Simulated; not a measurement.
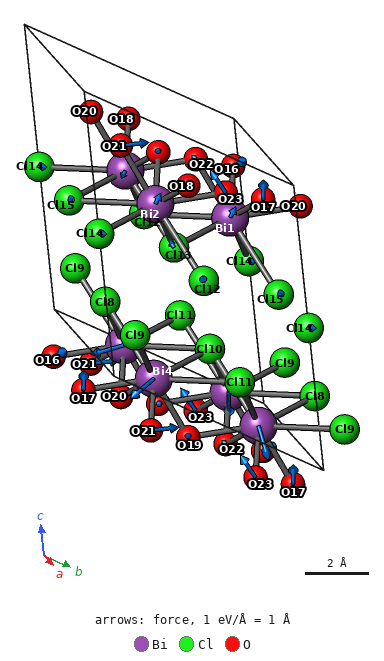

Starting geometry of a defect cell of composition Bi7Cl8O8 with the computed forces as blue arrows. The picture is a ball-and-stick view of the cell of the calculation (origin shifted), seen slightly off an axis.

Case: Bi vacancy, atoms relaxed.

The calculation used DFT PBEsol, scalar-relativistic, plane waves, PAW.

The input:
```yaml
crystal:
  lattice:
    - [0.0, 7.7591933812, 0.0]
    - [7.7591933812, 0.0, 0.0]
    - [-3.8795966906, -3.8795966906, -7.3690376165]
  atoms:
    - { symbol: Bi, position: [0.6643883106, 0.4143883106, 0.8287766212] }
    - { symbol: Bi, position: [0.1643883106, 0.9143883106, 0.8287766212] }
    - { symbol: Bi, position: [0.6643883106, 0.9143883106, 0.8287766212] }
    - { symbol: Bi, position: [0.0856116894, 0.8356116894, 0.1712233788] }
    - { symbol: Bi, position: [0.5856116894, 0.8356116894, 0.1712233788] }
    - { symbol: Bi, position: [0.0856116894, 0.3356116894, 0.1712233788] }
    - { symbol: Bi, position: [0.5856116894, 0.3356116894, 0.1712233788] }
    - { symbol: Cl, position: [0.9251424984, 0.6751424984, 0.3502849969] }
    - { symbol: Cl, position: [0.4251424984, 0.6751424984, 0.3502849969] }
    - { symbol: Cl, position: [0.9251424984, 0.1751424984, 0.3502849969] }
    - { symbol: Cl, position: [0.4251424984, 0.1751424984, 0.3502849969] }
    - { symbol: Cl, position: [0.3248575016, 0.0748575016, 0.6497150031] }
    - { symbol: Cl, position: [0.8248575016, 0.0748575016, 0.6497150031] }
    - { symbol: Cl, position: [0.3248575016, 0.5748575016, 0.6497150031] }
    - { symbol: Cl, position: [0.8248575016, 0.5748575016, 0.6497150031] }
    - { symbol: O, position: [0.5, 0.5, 0.0] }
    - { symbol: O, position: [0.0, 0.5, 0.0] }
    - { symbol: O, position: [0.5, 0.0, 0.0] }
    - { symbol: O, position: [0.0, 0.0, 0.0] }
    - { symbol: O, position: [0.75, 0.75, 0.0] }
    - { symbol: O, position: [0.25, 0.75, 0.0] }
    - { symbol: O, position: [0.75, 0.25, 0.0] }
    - { symbol: O, position: [0.25, 0.25, 0.0] }
basis:
  ecutwfc: 420
kpoints:
  mp_grid: { grid: [4, 4, 4] }
hamiltonian:
  xc: pbesol
scf:
  occupations: { method: gaussian, width: 0.05 }
output:
  forces: true
  stress: true
  eigenvalues: true
relax:
  adjacent_minimum: "off"
  f_tol: 0.02
  max_steps: 50
```

Launched with:
```bash
dft run input.yaml --threads 4 --pin off --max-ram 9216MiB --backend cpu --events-out ev --progress --plain --runs-dir out
```

Q: Is this structure relaxed? If not, where do the atoms go?

A: It isn't relaxed: the largest force vector, on Bi atoms, is 1.21 eV/Å. The final displacements follow the starting forces only in part (cosine between the two patterns 0.57). The largest moves, 0.35 Å, are those of Cl12, Cl13, Cl14 and Cl15. Cl13 goes along [−1 −1 0]. Largest moves by element: Cl 0.35 Å, O 0.20 Å, Bi 0.09 Å. The cell doesn't change. Among the contacts that change: Bi3–Cl12 3.044 → 2.768 Å, Bi1–O16 2.314 → 2.204 Å, Bi4–Cl10 3.044 → 3.152 Å, Bi4–O17 2.314 → 2.214 Å. Bond angles that change, for instance: O17–Bi6–O23 72.7° → 85.5°, Bi2–O23–Bi6 107.3° → 112.9°, O19–Bi6–O22 72.7° → 68.5°. Over 8 accepted moves (9 points after the start) the energy falls by 0.855 eV per cell of the calculation. Largest force component: 0.82 eV/Å at the start, 0.011 eV/Å at the end. The line search rejected the trial step at point 4 of the run, counted from 0.

Limits of the set-up: the cell has an odd number of electrons but was run without spin polarisation; the periodic images lie only 7.8 Å apart, so the values are limited by the cell's size.

Run time: the PBEsol relaxation behind this (23 atoms in its input) took 2.6 min of wall time on 4 threads of Intel Xeon Platinum 8488C (Sapphire Rapids), with a peak memory of 1.7 GiB. The host was shared, and the program was a development build.
